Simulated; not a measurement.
# Zn: band-structure calculation

System: Zn (P6₃/mmc, 2 atoms in the cell).
Method: DFT r2SCAN, scalar-relativistic, plane waves, PAW, no spin polarisation.

The structure derives from an entry of the Crystallography Open Database. Figures and captions count atoms from 1; the log counts them from 0 in places.

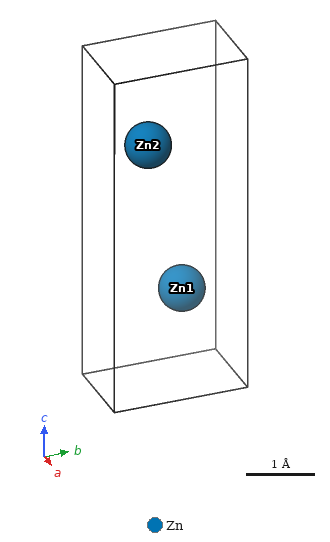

**Figure 1.** The structure as given in the input (ball-and-stick view of the cell of the calculation, seen slightly off an axis; atoms are numbered from 1 in the order of the input). An atom can appear more than once, as a periodic image.

### Input file
```yaml
crystal:
  lattice:
    - [2.5953344779, 0.0, 0.0]
    - [-1.297667239, 2.2476255892, 0.0]
    - [0.0, 0.0, 4.9905328455]
  atoms:
    - { symbol: Zn, position: [0.3333333333, 0.6666666667, 0.25] }
    - { symbol: Zn, position: [0.6666666667, 0.3333333333, 0.75] }
basis:
  ecutwfc: 500
kpoints:
  mp_grid: { grid: [18, 18, 8] }
  band_path:
    path:
      - [[0.0, 0.0, 0.0], [0.5, 0.0, 0.0], [0.33333333, 0.33333333, 0.0], [0.0, 0.0, 0.0], [0.0, 0.0, 0.5], [0.5, 0.0, 0.5], [0.33333333, 0.33333333, 0.5], [0.0, 0.0, 0.5]]
      - [[0.5, 0.0, 0.5], [0.5, 0.0, 0.0]]
      - [[0.33333333, 0.33333333, 0.5], [0.33333333, 0.33333333, 0.0]]
    npoints: 14
hamiltonian:
  xc: r2scan
scf:
  occupations: { method: gaussian, width: 0.1 }
  n_extra_bands: 6
output:
  forces: true
  stress: true
  eigenvalues: true
  populations: true
  dos: { projected: true, de: 0.02, nscf_kmesh: { grid: [27, 27, 12] } }
  bader: true
  write_density: true
  write_potential: true
  elf: true
  volumetric_format: npy
```

Machine: 1 thread of Arm Neoverse V1, 24 GiB of memory available, shared host.

Run as:
```bash
dft run input.yaml --threads 1 --pin off --max-ram 2560MiB --backend cpu --events-out ev --progress --plain --runs-dir out
```

### Log
```
scf.n_extra_bands = 6 over 12 filled bands (N_el = 24.0): the run solves 18 bands
Engine: dft, aarch64-unknown-linux-gnu
Pseudopotentials: kind: paw
Pseudopotential: Zn, paw, valence charge 12, recommended cutoff 500 eV (meta_gga), Zn.paw
Functional definition: r2SCAN
  parameter k0 = 0.174
  parameter k1 = 0.065
  parameter a1 = 4.9479
  exchange = r2scan_x(k0 = k0, k1 = k1, a1 = a1)
  correlation = r2scan_c
Crystal: 2 atoms, lattice volume = 29.111 Å³
Basis set: ecut = 500 eV, 727 PW (Γ), exchange–correlation on 80×80×160 points (64 copies of the dense FFT grid, shifted against one another)
Bands: 18, of which v1, the nominal top of the filled ones, is band 12 counted from 1 (11 counted from 0)
Symmetry: 24 space group operations
Space group: P63/mmc (ITA 194), of the structure as read, at distance tolerance 3.1e-5 Å
k-points: 185 of 2592
Non-local potential: Zn, projectors of the file, l = 0: 2, l = 1: 2, l = 2: 3, l = 3: 1
PAW form: soft (Blöchl's): semilocal exchange-correlation on the pseudo side does not see the compensation charge
PAW frozen core: Zn, regenerated for the run's functional (the file was generated under x = pbe(κ = 0.804, μ = 0.2195149727645171), c = pbe(β = 0.06672455060314922))
PAW one-centre angular grid: Zn, 590 points (default); XC on 261 of its mesh's 2673 points in the sphere
Initial density: superposition of atomic densities (neutral atoms: chi_scale 0, normalization atom), corrected by the library's trained network
Initial wavefunctions: pseudopotential atomic-orbital guess
Functional: x = r2scan, c = r2scan; τ floored in thin density (d = 2e-4 eV/Å³)
SCF iter   1: F=—  HF=-6651.361456 eV  |F-HF|=—  |Δ(HF+E_count)|=         —  Δρ=2.27e-2  dr2=7.36e-2  dr2_τ=2.44e-3  ethr=1.77e-3  ⟨swp⟩=5.0  Hψ=16659  notcnv=0  defer=3
preconditioner: auto → none  [metal: Δε(μ)=0.037 eV  Ē_g=16.420 eV  σ=0.100 eV  W_gap=0.20  n_scr=4 (ndim 8)  ℏωp=33.7 eV  f_vac=0.000  D(μ)=0.39/eV (n_scr^D=2)  sad-step TF]
SCF iter   2: F=—  HF=-6651.349616 eV  |F-HF|=—  |Δ(HF+E_count)|=   1.18e-2  Δρ=1.20e-3  dr2=2.00e-4  dr2_τ=3.38e-4  ethr=3.07e-4  ⟨swp⟩=2.0  Hψ=7836  notcnv=0  defer=272
SCF iter   3: F=—  HF=-6651.346442 eV  |F-HF|=—  |Δ(HF+E_count)|=   3.17e-3  Δρ=2.67e-3  dr2=1.09e-3  dr2_τ=2.83e-6  ethr=8.35e-7  ⟨swp⟩=3.4  Hψ=7161  notcnv=0  defer=272
SCF iter   4: F=—  HF=-6651.346014 eV  |F-HF|=—  |Δ(HF+E_count)|=   4.28e-4  Δρ=1.87e-4  dr2=3.37e-6  dr2_τ=1.79e-7  ethr=8.35e-7  ⟨swp⟩=2.0  Hψ=5283  notcnv=0  defer=272
SCF iter   5: F=—  HF=-6651.346027 eV  |F-HF|=—  |Δ(HF+E_count)|=   1.32e-5  Δρ=5.68e-5  dr2=5.31e-7  dr2_τ=4.61e-9  ethr=1.41e-8  ⟨swp⟩=2.0  Hψ=5287  notcnv=0  defer=272
SCF iter   6: F=-6651.346029 eV  HF=-6651.346029 eV  |F-HF|=1.00e-8  |Δ(HF+E_count)|=   1.35e-6  Δρ=1.51e-5  dr2=4.10e-8  dr2_τ=1.50e-10  ethr=4.17e-10  ⟨swp⟩=12.9  Hψ=24897  notcnv=0
SCF 1 converged in 6 iterations: F = -6651.346029 eV  dr2 = 4.10e-8
  Residual-converged pass: ⟨swp⟩=1.0  Hψ=4074  notcnv=0  max |occ|·‖R‖ = 7.1e-9 eV (tolerance 1.0e-8 eV)  dr2=4.10e-8  dr2_τ=1.50e-10  dr2_onsite=7.20e-9  max |Δocc| = 2.7e-10
  greatest PAW one-centre occupation: 0.981 electrons in one spin orbital (limit 2), on the Zn atom at site 1 (counted from 0), in its partial waves of l = 2
NSCF: frozen V_eff on 129 k-points
NSCF: frozen V_eff on 525 k-points
SCF converged after 6 iterations
Free energy (F): -6651.346029 eV
Harris-Foulkes:  -6651.346029 eV  (|F-HF|=1.00e-8)
Internal energy: -6651.343880 eV  (E = F + TS)
E sigma→0 (E₀):  -6651.344954 eV
Entropy (-TS):   -0.002148 eV (-1.074 meV/atom)
Fermi energy:    11.615273 eV
--- Per-component energies (eV) ---
  E_band       = 100.149436
  E_kinetic    = 261.608322
  E_local      = -3034.233242  (includes V_loc(G=0)·N_el)
  E_nonlocal   = 1226.604308
  E_hartree    = 1278.038967
  E_xc         = -249.660671
  E_vxc        = -110.260407  (∫ρ·V_xc dr)
  E_paw        = -3691.412861  (= ΣΔE_a)
  E_vpaw       = -806.068486  (= ΣTr[D̂ρ^β])
  E_aug_tail   = -0.000090  (compensation charges beyond the density's cutoff)
  E_vtau       = 6.430270  (kinetic-family band-sum trace: ∫τ·v_τ [+ j·A + Jᵃ·Aᵃ] dr)
  E_ewald      = -2441.923376
  E_core_change = -0.365237  (= ΣΔE_core)
  E_smearing   = -0.002148  (= −TS)
  E_closure    = -0.000000  (closes the sum)
  Σ components = -6651.346029   (vs F -6651.346029, Δ=0.00e0)
--- Forces (eV/Å), atoms counted from 1 ---
  atom   1  Zn     0.00000000     0.00000000     0.00000000
  atom   2  Zn    -0.00000000    -0.00000000    -0.00000000
  max |Σ_I F_I| component: 3.70e-17 eV/Å
--- Stress (GPa, compression-positive) ---
       -0.021672       0.000000       0.000000
       -0.000000      -0.021672       0.000000
        0.000000       0.000000      -0.001711
  P = ⅓ Tr σ = -0.0150 GPa (-0.150 kbar)
--- Band table (eV; the first three rows and the last of 185) ---
  k-point 0: bands = ["0.3358", "2.3292", "3.1794", "3.4837", "3.4837", "3.5308", "3.5308", "3.9457", "3.9457", "4.1359", "4.1359", "7.4018", "8.0684", "25.0000", "28.8801", "31.3166", "31.3166", "32.1857"]
  k-point 1: bands = ["0.4312", "2.3104", "3.1837", "3.4833", "3.4833", "3.5273", "3.5273", "3.9552", "3.9552", "4.1305", "4.1305", "6.1803", "9.5102", "23.4143", "30.5425", "31.4161", "31.4161", "32.2721"]
  k-point 2: bands = ["0.7097", "2.2345", "3.2054", "3.4834", "3.4834", "3.5178", "3.5178", "3.9809", "3.9809", "4.1143", "4.1143", "4.9338", "11.4346", "20.8625", "31.7073", "31.7073", "32.1161", "32.9769"]
  k-point 184: bands = ["3.2129", "3.2129", "3.3003", "3.3003", "3.4781", "3.4781", "3.6846", "3.6846", "4.1071", "4.1071", "12.6931", "12.6931", "13.5525", "13.5525", "14.4746", "14.4746", "24.2895", "24.2895"]
--- Löwdin populations: 2 sites ---
  site symbol       q [e]
     0     Zn     11.4237
     1     Zn     11.4237
  spilling = 0.048029 (of n_electrons = 24.000000)
--- Bader charges: 2 sites ---
  site symbol  charge [e]  shift [e]
     0     Zn      0.0000     0.0000
     1     Zn      0.0000     0.0000
  estimated error of the sums over rays = 4.3e-5 e
```

### File bader_charges.tsv
```
# site	symbol	x_ang	y_ang	z_ang	partial_charge_e	electrons	volume_ang3	relative_density_drop	shared_charge_e	partial_wave_shift_e
# quadrature_error_electrons = 4.3e-5
0	Zn	0.0000	1.4984	1.2476	0.00000	30.00000	14.56	-	0.00000	0.00000
1	Zn	1.2977	0.7492	3.7429	0.00000	30.00000	14.56	-	0.00000	0.00000
```

### File populations.tsv
```
# site	symbol	l	j	q
# orbitals = lowdin
# n_electrons = 24.000000
# spilling = 0.048029
0	Zn	0_4S	-	1.451440
0	Zn	2_3D	-	9.972210
1	Zn	0_4S	-	1.451440
1	Zn	2_3D	-	9.972210
```

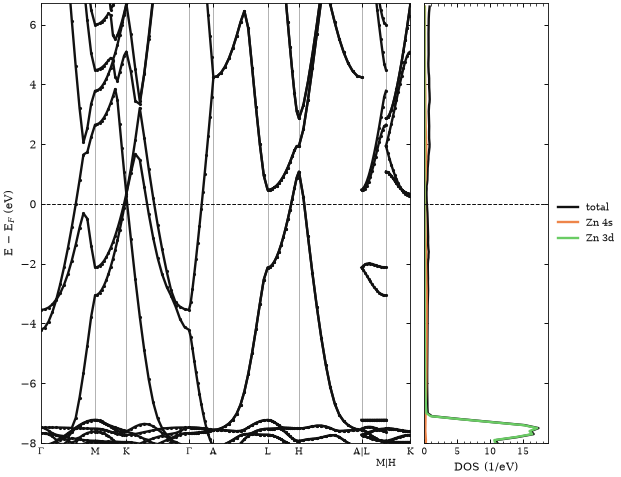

**Figure 2.** Band structure along Γ–M–K–Γ–A–L–H–A|L–M|H–K and density of states (projected on Löwdin-orthogonalised atomic shells), with energies from the Fermi level. Bands cross the Fermi level: a metal at this level of theory.

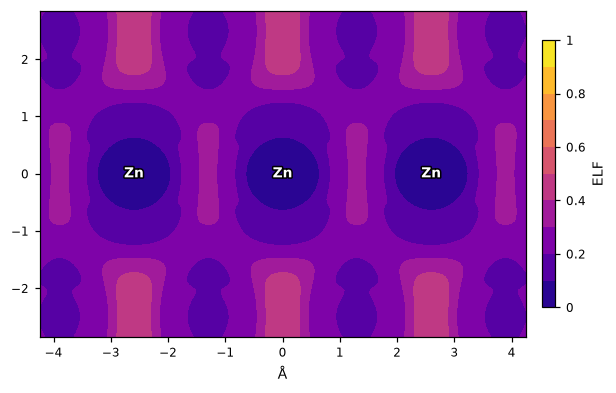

**Figure 3.** ELF on the (010) plane of the conventional cell. The section cuts through Zn sites. Zn–Zn (2.60 Å): the ELF is about 0.35 at the midpoint, as expected for nearly free electrons, as in a simple metal. The plotted fields are those of the smooth pseudo-waves, so they aren't physical inside the PAW spheres.

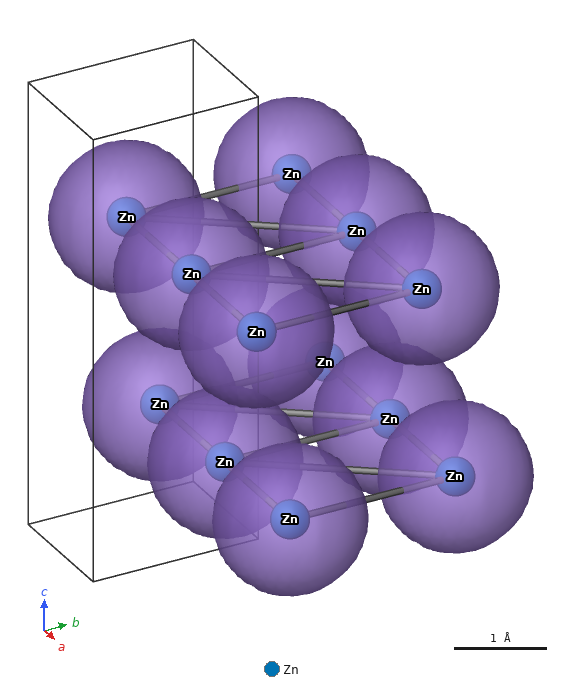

**Figure 4.** Isosurface of the valence pseudo-density at 0.6 e/Å³ (purple), seen slightly off an axis. Sticks mark near contacts. The outline is the cell set on symmetry axes. At this value the density breaks into separate islands; it holds about 75 % of the electrons treated as valence. It is pinched off along the Zn–Zn (2.60 Å) contacts. On the grid the lowest density along these lines, outside the cores, is 0.25 e/Å³ (Zn–Zn, 2.60 Å).

### Summary

| quantity | value |
| --- | --- |
| outcome | converged |
| space group (tolerance 0.01 Å) | P6₃/mmc (194) |
| electrons treated | 24 |
| free energy | −6651.3460 eV |
| Fermi energy | 11.615 eV |
| gap on the k-point mesh | none (metallic) |
| pressure | −0.02 GPa |
| largest force (length of the vector) | under 0.001 eV/Å |
| wall time | 44 s |
| peak memory | 0.48 GiB |
